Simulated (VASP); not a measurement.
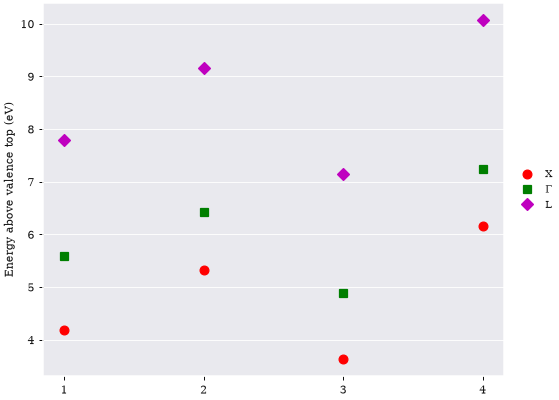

Lowest conduction level at each named k point, counted from the valence-band top at Γ, by several methods on one cell of rocksalt CaO, space group Fm-3m, 2 atoms in the primitive cell; cubic a = 4.775 Å. All runs are without spin-orbit coupling and carry no moments. The cell is at 5 GPa in PBE.

Which column is which method? They are PBE, HSE06, PBE-EpsX and r2SCAN.

1 is r2SCAN; 2 is HSE06; 3 is PBE; 4 is PBE-EpsX.

| method | program | X (eV) | Γ (eV) | L (eV) |
| --- | --- | --- | --- | --- |
| PBE | VASP | 3.63 | 4.88 | 7.14 |
| r2SCAN | VASP | 4.18 | 5.60 | 7.79 |
| HSE06 | VASP | 5.32 | 6.42 | 9.17 |
| PBE-EpsX | VASP | 6.17 | 7.24 | 10.07 |

Does PBE-EpsX shift these levels rigidly from PBE?

The shifts are +2.54 eV at X, +2.36 eV at Γ and +2.93 eV at L: a spread of 0.57 eV on a mean of 2.61 eV, so one shift doesn't describe them.

Settings. PBE: VASP PAW PBE potentials, release 64 (Ca_sv, O), 10×10×10 k mesh, 520 eV cutoff, Gaussian smearing of 0.03 eV (VASP). r2SCAN: VASP PAW PBE potentials, release 64 (Ca_sv, O), 10×10×10 k mesh, 520 eV cutoff, Gaussian smearing of 0.03 eV (VASP 6.6.1). HSE06: VASP PAW PBE potentials, release 64 (Ca_sv, O), 6×6×6 k mesh, 520 eV cutoff, Gaussian smearing of 0.03 eV (VASP 6.6.1). PBE-EpsX: a hybrid whose share of exact exchange is set to 1/ε∞, VASP PAW PBE potentials, release 64 (Ca_sv, O), 6×6×6 k mesh, 520 eV cutoff, Gaussian smearing of 0.03 eV (VASP).

These are four of the 8 methods that were run on this cell. The cell was derived from a database entry in an earlier step, so it needn't be the measured one. r2SCAN, HSE06 and PBE-EpsX: the PAW data sets were made with another functional. LDA, GGA and most meta-GGA functionals understate gaps.

Wall time of the runs with 2 atoms in the input: PBE band structure, 38 s on one MPI rank; r2SCAN band structure, 3.1 min on one MPI rank; HSE06 band structure, 5 min on 4 MPI ranks; PBE-EpsX band structure, 7 min on 4 MPI ranks. They ran on Intel Xeon 6975P-C (Granite Rapids) or Intel Xeon Platinum 8488C (Sapphire Rapids). Launch command of the longest: `mpirun -np 4 vasp_std > vasp.out`. Each time covers all that its run computed. The hosts were shared, so the times are rough.
